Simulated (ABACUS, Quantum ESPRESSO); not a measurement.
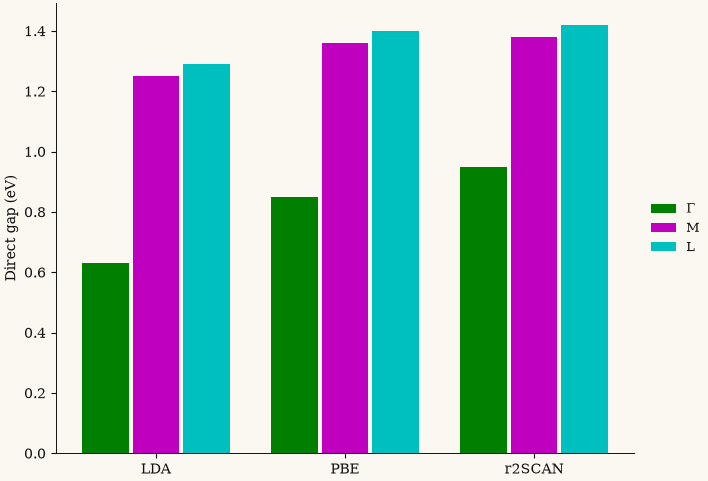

Direct gap at each named k point, by several methods on one cell of CdI2-type SnSe₂, space group P-3m1 (No. 164), 3 atoms in the cell; a = 3.886 Å, c = 6.256 Å (hexagonal axes). All runs are without spin-orbit coupling and carry no moments. In some of the methods the smallest gap is indirect or lies off these points.

Q: How do the methods rank at Γ?

A: From low to high: LDA 0.63, PBE 0.85, r2SCAN 0.95 eV. Too close to rank are PBE against r2SCAN (different programs, potentials and cutoffs).

```
method           program  Γ (eV)  M (eV)  L (eV)
   LDA            ABACUS    0.63    1.25    1.29
   PBE            ABACUS    0.85    1.36    1.40
r2SCAN  Quantum ESPRESSO    0.95    1.38    1.42
```

Settings. LDA: PseudoDojo NC SR 0.4.1 LDA standard, 6×6×4 k mesh, 1184 eV cutoff, Fermi-Dirac smearing of 0.05 eV (ABACUS 3.10.1). PBE: GBRV ultrasoft 1.5 PBE, 6×6×4 k mesh, 544 eV cutoff, Fermi-Dirac smearing of 0.05 eV (ABACUS). r2SCAN: SG15 PBE 1.2, 6×6×4 k mesh, 952 eV cutoff, Fermi-Dirac smearing of 0.05 eV (Quantum ESPRESSO).

The runs come from different programs, which adds differences of its own. Spin-orbit coupling is left out, which matters for Sn and Se. LDA, GGA and most meta-GGA functionals understate gaps. PBE: this functional lacks dispersion, which binds the layers, so the pressure across them comes out too large. r2SCAN: the potentials were made for another functional. Over all k points computed the smallest gap is 0.76 eV in PBE and 0.81 eV in r2SCAN.

Wall time with 3 atoms in the input: r2SCAN single point in Quantum ESPRESSO, 3.8 min on 2 MPI ranks of Intel Xeon Platinum 8488C (Sapphire Rapids). The hosts were shared with other jobs, which can slow a run. The version of Quantum ESPRESSO was 7.5.
